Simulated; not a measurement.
```yaml
crystal:
  lattice:
    - [3.51699, 0.00000, 0.00000]
    - [-1.75850, 3.04581, 0.00000]
    - [0.00000, 0.00000, 39.84519]
  atoms:
    - { symbol: Ti, position: [0.00000, 0.00000, 0.00000] }
    - { symbol: Ti, position: [0.66667, 0.33333, 0.33333] }
    - { symbol: Ti, position: [0.33333, 0.66667, 0.66667] }
    - { symbol: Ti, position: [0.33333, 0.66667, 0.16667] }
    - { symbol: Ti, position: [0.00000, 0.00000, 0.50000] }
    - { symbol: Ti, position: [0.66667, 0.33333, 0.83333] }
    - { symbol: Ti, position: [0.66667, 0.33333, 0.25028] }
    - { symbol: Ti, position: [0.33333, 0.66667, 0.58361] }
    - { symbol: Ti, position: [0.00000, 0.00000, 0.91694] }
    - { symbol: Ti, position: [0.00000, 0.00000, 0.08306] }
    - { symbol: Ti, position: [0.66667, 0.33333, 0.41639] }
    - { symbol: Ti, position: [0.33333, 0.66667, 0.74972] }
    - { symbol: Se, position: [0.66667, 0.33333, 0.12465] }
    - { symbol: Se, position: [0.33333, 0.66667, 0.45798] }
    - { symbol: Se, position: [0.00000, 0.00000, 0.79131] }
    - { symbol: Se, position: [0.00000, 0.00000, 0.20869] }
    - { symbol: Se, position: [0.66667, 0.33333, 0.54202] }
    - { symbol: Se, position: [0.33333, 0.66667, 0.87535] }
    - { symbol: Se, position: [0.33333, 0.66667, 0.29183] }
    - { symbol: Se, position: [0.00000, 0.00000, 0.62516] }
    - { symbol: Se, position: [0.66667, 0.33333, 0.95850] }
    - { symbol: Se, position: [0.33333, 0.66667, 0.04150] }
    - { symbol: Se, position: [0.00000, 0.00000, 0.37484] }
    - { symbol: Se, position: [0.66667, 0.33333, 0.70817] }
```

Space group R-3m; a cell that goes back to a database of computed crystals (as listed there, or changed since), not necessarily the ambient phase; started from the database_166 prototype, which need not be the ambient phase; spin-polarised.

All numbers below come from DFT PBE, scalar-relativistic, plane waves, PAW.

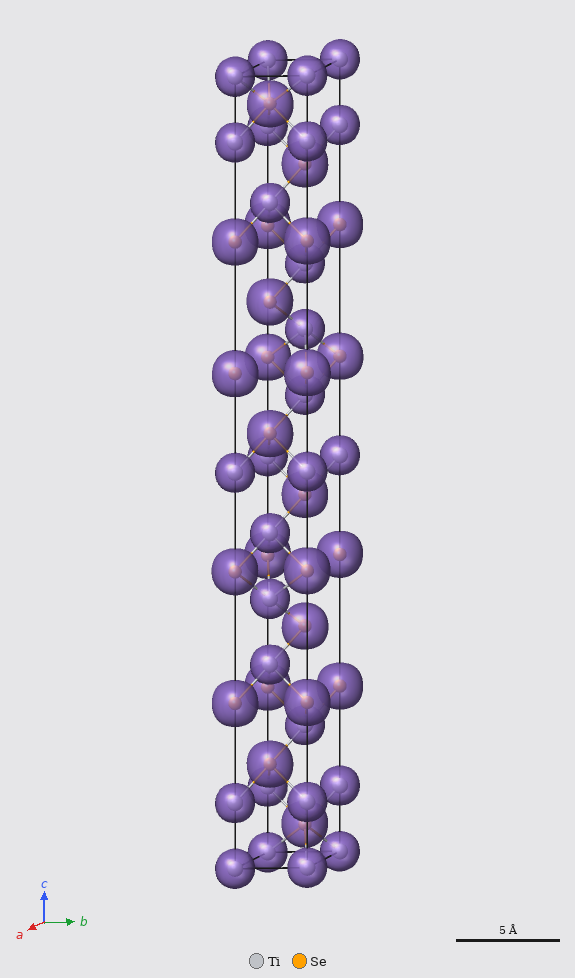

TiSe. Isosurface of the valence pseudo-density at 0.4 e/Å³ (purple), seen slightly off an axis. Sticks mark near contacts.

Core electrons are frozen (PAW), and the valence fields are smoothed inside the atomic spheres.

What does this surface tell about the bonding?

At this value the density breaks into separate islands; it holds about 85 % of the electrons treated as valence (semicore included). It bridges none of the near contacts. It is pinched off along the shortest Ti–Se (2.62 Å) contacts. On the grid the lowest density along these lines, outside the cores, is 0.3 e/Å³ (Ti–Se, 2.62 Å).

The PBE cell relaxation behind this (8 atoms in its input) took 22 min of wall time on 4 threads of Arm Neoverse V2, with a peak memory of 2.4 GiB. The command was `dft run input.yaml --threads 4 --pin off --max-ram 10240MiB --backend cpu --events-out ev --progress --plain --runs-dir out`. The host was shared, and the program was a development build.
